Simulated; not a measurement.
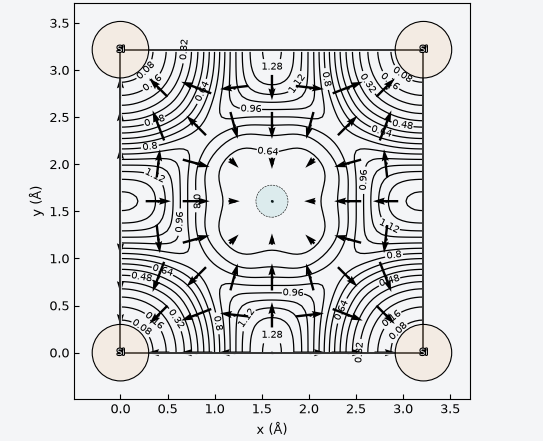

Energy landscape of H on a Si₂Mo(001) slab cut from the I4/mmm phase, its upper half relaxed before the scan (6 atoms of substrate and one adsorbate in a 1 × 1 cell). H is moved over the surface cell; relaxed at each place: the height of the adsorbate's atoms; substrate rigid; the origin of the map has the adsorbate above Si6. Places are given modulo a cell vector. The map is drawn in real space over the plane of the surface. The grid has 8 × 8 points; 15 points were computed and 49 follow by symmetry. All energies are given in eV relative to the lowest grid point. With one adsorbate in each 1 × 1 cell, its nearest image is 3.2 Å away, so neighbouring adsorbates interact. Level of theory: DFT PBE, scalar-relativistic, plane waves, PAW. Settings: cutoff 420 eV, k-mesh 8×8×1, gaussian smearing 0.1 eV, no spin polarisation.

Drawn: contour lines labelled in eV, dots at the grid points, arrows along the force (downhill), their lengths compressed, labelled circles for the atoms of the top layer and small ones for the second layer, the outline of one cell of the plane. Between grid points the surface is interpolated. 

Where are the wells?

Answer. The lowest grid point is at the top site over a surface Si atom, (0/8, 0/8) of the cell vectors. There is a further well near a fourfold hollow over a second-layer Mo atom, (4/8, 4/8) of the cell vectors (0.60 eV above the lowest at that grid point). The highest grid point, a bridge site between two Si atoms, (0/8, 4/8) of the cell vectors, lies 1.30 eV above the lowest. On the interpolated surface the easiest way out of the lowest well to the well at about (0.58, 0.58) of the cell vectors passes a barrier of about 0.83 eV. At the lowest point the adsorbate has 1 Si at 1.51 Å as nearest neighbours, at the highest 2 Si at 1.87 Å. Its relaxed height above the top atom is 1.51 Å at the lowest and 0.95 Å at the highest point.

The whole map (15 points run) took 30 min on 1 thread of Arm Neoverse N1, with other jobs on the host.

PAW datasets: the set soft_1.
